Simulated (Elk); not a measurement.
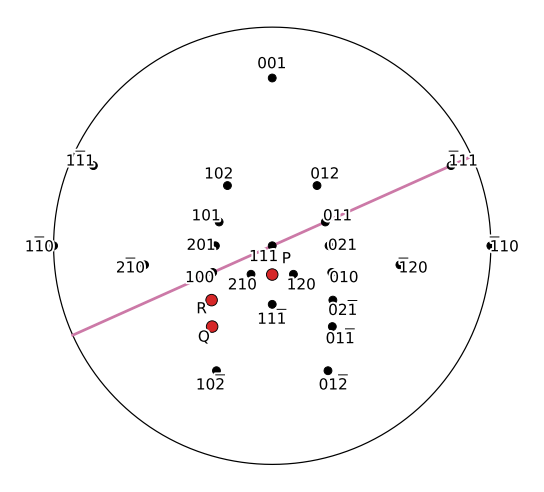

Crystal: NbN, a calculation's input that goes back to an entry of the Crystallography Open Database (an earlier step may have relaxed or displaced it). Stereographic projection of plane normals (upper hemisphere) centred on (1 1 1). All values are computed from the atomic coordinates in the standard setting (tolerance 0.002 Å).

a = 2.967 Å, b = 2.967 Å, c = 5.538 Å, α = 90.00°, β = 90.00°, γ = 120.00°.

### Index the poles marked P, Q, R.

P is (1 1 0), in four indices (1 1 −2 0), 15.0° from the centre; Q is (1 0 −1), in four indices (1 0 −1 −1), 49.5° from the centre; R is (2 0 −1), in four indices (2 0 −2 −1), 40.9° from the centre.

### Which zone does the coloured great circle trace?

The zone [0 1 −1]: its poles satisfy k − l = 0.

### What is the angle between the normals of (1 −1 0) and (0 2 1), and what are their d_hkl = 1/|g|?

119.1°; d = 2.569 Å and 1.252 Å.

A run of the calculation behind this (4 atoms in its input) took 2.5 min on one thread of Arm Neoverse V1. Command: `OMP_NUM_THREADS=1 elk`. The host was shared, so the time is rough.
